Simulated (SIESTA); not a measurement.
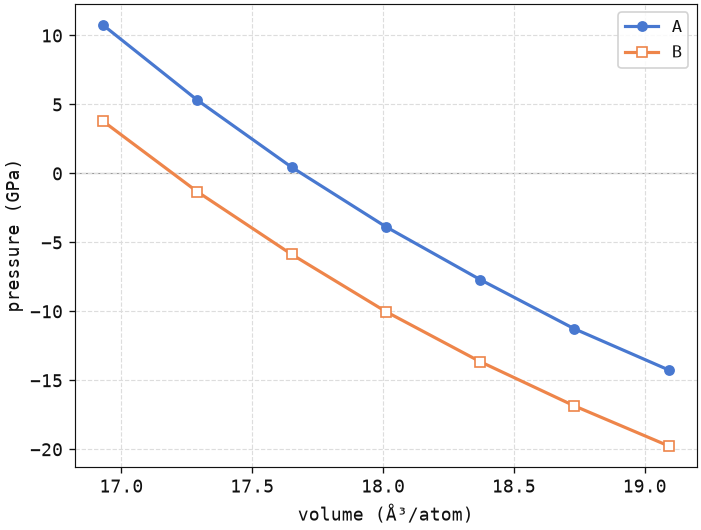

The figure shows the pressure against volume, with one curve for each functional, for Ta (space group Im-3m). The labels are replaced by letters. In alphabetical order the cases are: LDA; PBEsol.

Method: DFT in numerical atomic orbitals with pseudopotentials, no spin polarisation; energies at scaled volumes of the given cell, shape and fractions fixed, counted from the fit's minimum, third-order Birch-Murnaghan fit (SIESTA 5.4.2). All runs: no spin polarisation.

```csv
setting,value
k mesh,11×11×11
occupations,Fermi–Dirac
smearing width,0.05 eV
potentials,"PseudoDojo 0.4 standard, converted to PSML, two zetas on semicore shells"
```

> Which letter stands for which functional?

A: PBEsol; B: LDA.

Keep in mind: mulliken charges of long orbitals; short basis over semicore shells.

Run times: 16 timed runs behind this took 32 s to 7 min of wall time each (median 53 s), on one thread of Arm Neoverse N1 or Intel Xeon Platinum 8375C (Ice Lake). The hosts were shared with other jobs.
